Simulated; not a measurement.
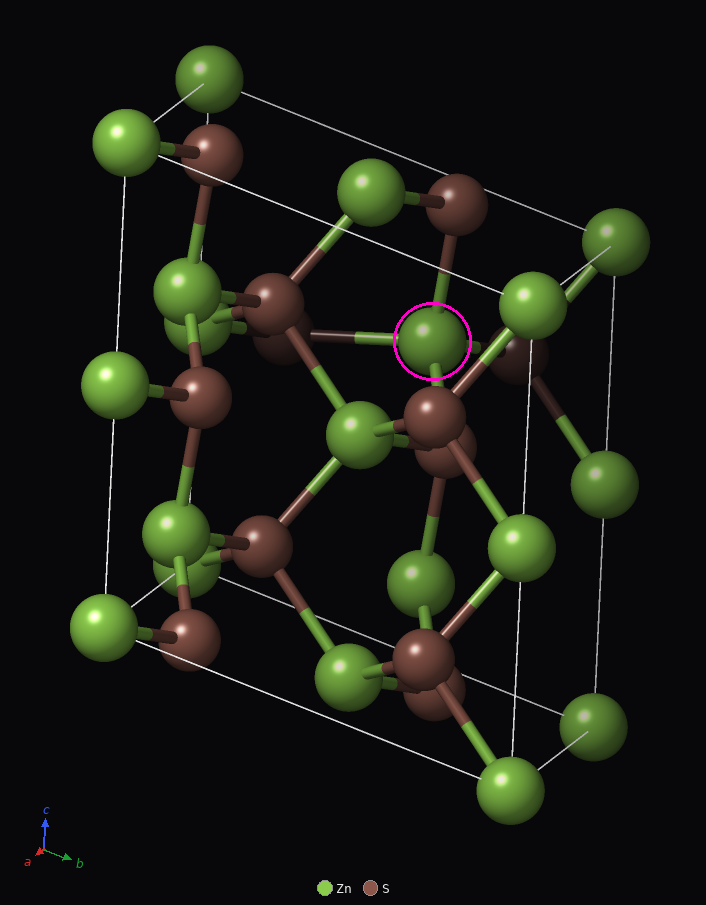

Ball-and-stick drawing of the structure, looking slightly off an axis. Atoms at the boundary of the unit cell (the box) are drawn once for each face, edge or corner they touch. The neighbours of the ringed atom that lie outside the box are added in fainter colours.

Size of the cell: a = 7.385 Å, b = 7.385 Å, c = 7.691 Å, α = 105.09°, β = 105.09°, γ = 117.24°.

Counted as bonded: S–Zn up to 2.75 Å (cut-off distances).

The composition is ZnS.

What is the coordination of S?

Answer. Each S has four Zn in a distorted tetrahedral arrangement at about 2.2 to 2.5 Å.

One atom is circled. What is it, and what surrounds it?

Answer. It is a zinc atom, bonded to four S in a distorted tetrahedral arrangement at about 2.2 to 2.5 Å.

In how many dimensions do the bonds extend?

Answer. The bonds build a three-dimensional framework.

What structure would it have without the distortion?

Answer. It is a distorted form of a primitive hexagonal structure, space group P6_3mc (No. 186) within 0.45 Å: wurtzite.

The initial geometry was a structure as deposited in the Crystallography Open Database. The cell was then strained or its atoms displaced on purpose. An electronic-structure calculation with the program was run on it.

At this level of theory the run's own cell isn't at rest (force components up to 1.3 eV/Å), so its distances can differ from those at equilibrium, the more so the softer the solid.

Cost: the PBE single point behind this (16 atoms in its input) took 33 s on 2 threads of Intel Xeon 6975P-C (Granite Rapids), with a peak memory of 1.1 GiB. Launch command: `dft run input.yaml --threads 2 --pin off --max-ram 5120MiB --backend cpu --events-out ev --progress --plain --runs-dir out`. The host was shared with other jobs. The program was a development build.
